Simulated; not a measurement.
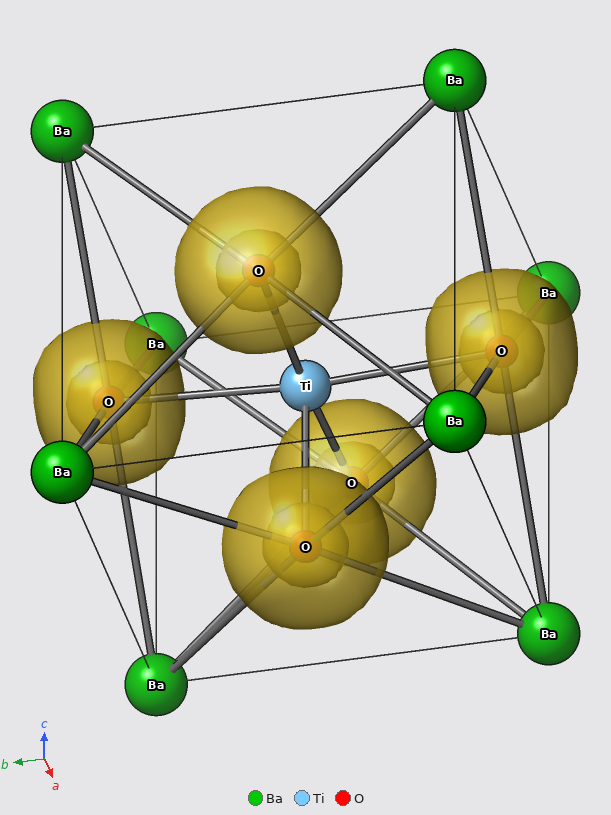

BaTiO3. Isosurface of the electron localisation function at 0.75 (yellow), seen at an oblique angle. Only the valence region is drawn (cores and ρ < 0.01 e/Å³ removed). Sticks mark near contacts.

Space group P4mm; computed pressure about 12 GPa in this cell.

Level of theory: Kohn-Sham DFT of a periodic cell, rPW86-PBE, built-in PAW.

In a PAW calculation such maps are meaningful between the atoms, not at the nuclei.

```
CELL_PARAMETERS angstrom
3.97295 0.00000 0.00000
0.00000 3.97295 0.00000
0.00000 0.00000 3.99103
ATOMIC_POSITIONS crystal
Ba 0.00000 0.00000 0.00000
Ti 0.50000 0.50000 0.49000
O 0.00000 0.50000 0.51700
O 0.50000 0.00000 0.51700
O 0.50000 0.50000 0.01900
```

**Identify the bonds, lone pairs and shells in this picture.**

At this value the surface marks out three regions wrapped around O (the valence shell of each), counted in one cell of 5 atoms. Regions shared between cells count once. Profiles from the grid: Ti–O (1.88 Å): the ELF peaks at about 0.80 in the valence shell of O, 0.6 Å from its nucleus, and is about 0.25 at the midpoint (no shared electron pair shows on this line). Ba–O (2.77 Å): the ELF is about 0.15 at the midpoint (a largely ionic contact).

The rPW86-PBE single point behind this (5 atoms in its input) took 3.2 s (wall time) on 2 threads of Intel Xeon Platinum 8581C (Emerald Rapids), with a peak memory of 0.47 GiB. Command: `dft run input.yaml --threads 2 --pin off --max-ram 5120MiB --backend cpu --events-out ev --progress --plain --runs-dir out`. The host was shared, and the program was a development build.
